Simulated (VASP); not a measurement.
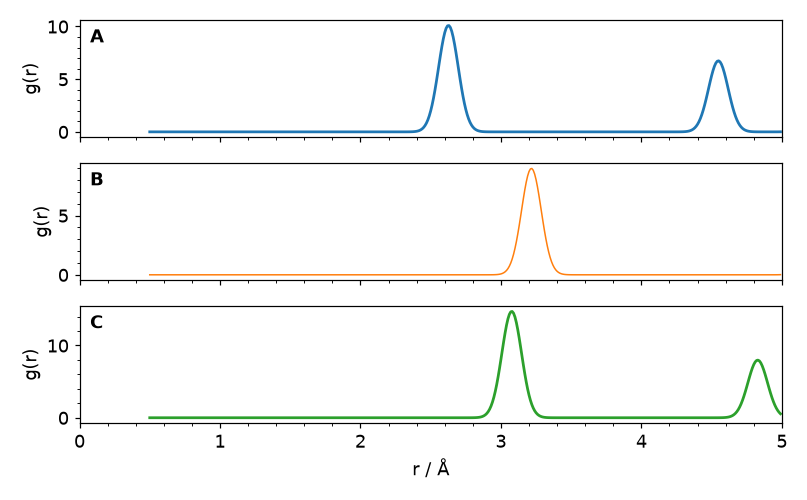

Element-resolved g(r), computed from the atomic positions of ZrV2, each distance broadened by a Gaussian of σ = 0.07 Å. Structure used: an entry of the Crystallography Open Database, as set up for an electronic-structure calculation.

```cif
data_structure
_symmetry_space_group_name_H-M 'Fd-3m:1'
_symmetry_Int_Tables_number 227
_cell_length_a 7.4300
_cell_length_b 7.4300
_cell_length_c 7.4300
_cell_angle_alpha 90.000
_cell_angle_beta 90.000
_cell_angle_gamma 90.000
_cell_volume 410.17
loop_
_atom_site_label
_atom_site_type_symbol
_atom_site_symmetry_multiplicity
_atom_site_Wyckoff_symbol
_atom_site_fract_x
_atom_site_fract_y
_atom_site_fract_z
_atom_site_occupancy
Zr1 Zr 8 a 0.25000 0.75000 0.75000 1
V1 V 16 d 0.37500 0.12500 0.87500 1
```

Question: Assign each lettered curve to its atom pair.

Answer: panel A is V–V (first distance 2.63 Å); panel B is Zr–Zr (first distance 3.22 Å); panel C is Zr–V (first distance 3.08 Å).

Question: Tabulate the first and second shells, merging distances less than 0.12 Å apart and averaging over sites.

Answer:
| pair | first shell (Å) | neighbours in it | second shell (Å) | neighbours in the second |
| --- | --- | --- | --- | --- |
| V–V | 2.63 | 6 V per V | 4.55 | 12 |
| Zr–Zr | 3.22 | 4 Zr per Zr | beyond the range | – |
| Zr–V | 3.08 | 12 V per Zr | 4.83 | 16 |

The PBE single point behind this (6 atoms in its input) took 2.8 min of wall time on one MPI rank of Intel Xeon Platinum 8559C (Emerald Rapids). The command was `mpirun -np 1 vasp_std > vasp.out`. The host was shared, so the time is rough.
